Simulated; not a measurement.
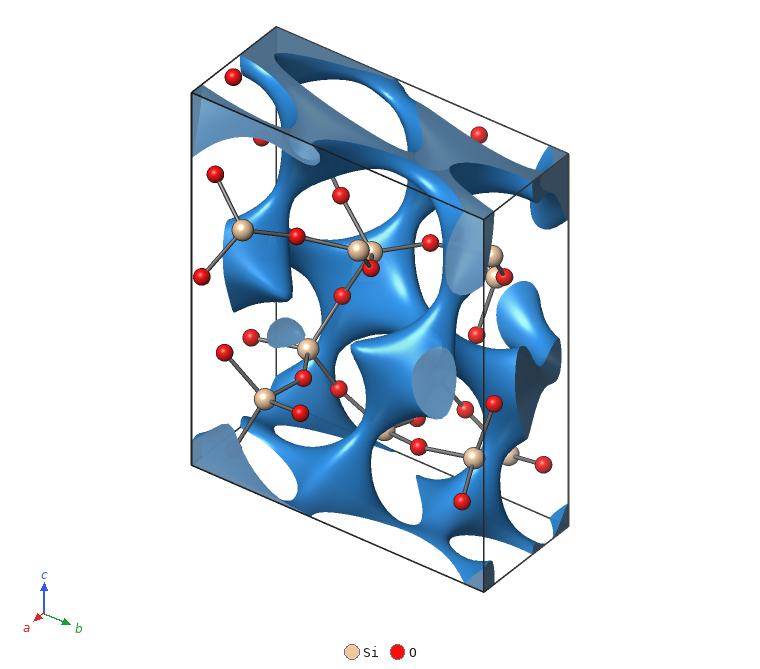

Crystal voids of Si$_{12}$O$_{23}$ (P1, No. 1): the blue surface encloses the regions where the procrystal electron density, the sum of the densities of spherically averaged neutral Hartree-Fock atoms, is below 0.003 e/bohr³ (1×1×1 cells, view slightly off an axis). No self-consistent density enters. Pale faces close the region where the drawn box cuts it. The usual level for crystal voids is 0.002 e/bohr³; a higher level takes in more of the interstitial space.

Source of the atomic positions: the end point of a relaxation in a fixed cell with the program, DFT PBE, scalar-relativistic, plane waves, PAW.

```
Si O
1.0
     8.79051    0.00000    0.00000
    -4.39526    7.65322    0.00000
     0.00000   -4.90626    8.41987
Si O
12 23
Direct
  0.78856 0.90584 0.29041
  0.43521 0.23568 0.29151
  0.11479 0.58096 0.28012
  0.06620 0.81406 0.14048
  0.74719 0.17829 0.19319
  0.40493 0.48755 0.15550
  0.29894 0.24319 0.79485
  0.95151 0.55747 0.75780
  0.63419 0.92252 0.81102
  0.91988 0.15204 0.66850
  0.57754 0.49480 0.66540
  0.26154 0.82926 0.65624
  0.01164 0.69755 0.94888
  0.67751 0.04990 0.00141
  0.14159 0.26600 0.74405
  0.78443 0.55173 0.67827
  0.47271 0.91811 0.72495
  0.81611 0.02851 0.75754
  0.48568 0.36237 0.75616
  0.12390 0.65046 0.68975
  0.86091 0.99490 0.47915
  0.45718 0.35868 0.48047
  0.21921 0.74949 0.46691
  0.02482 0.65465 0.20001
  0.71927 0.03179 0.26308
  0.36464 0.32043 0.20143
  0.61523 0.66588 0.20798
  0.28217 0.99638 0.21413
  0.96204 0.36178 0.25597
  0.94577 0.90987 0.20305
  0.62921 0.27548 0.26187
  0.26700 0.55915 0.18704
  0.23273 0.01798 0.74980
  0.88404 0.32664 0.70468
  0.57036 0.69279 0.75659
```

Q: What share of the cell is void by this measure?

A: The voids take about 13 % of the cell (74 Å³ of 566.5 Å³) and are bounded by about 200 Å² of surface per cell.

Q: Are the voids connected in the whole crystal?

A: Where they connect, they form a three-dimensional network.

Q: How low does the density fall, and where?

A: To about 0.001 e/bohr³ near 0.35, 0.71, 0.98 (fractional), 2.7 Å from the nearest nucleus.

Q: At what density do the voids first join through the crystal?

A: At about 0.0023 e/bohr³, as a two-dimensional network in layers parallel to (001).

Time and hardware: the PBE relaxation behind this (35 atoms in its input) took 3.4 min of wall time on 4 threads (processor not recorded). The program was a development build.
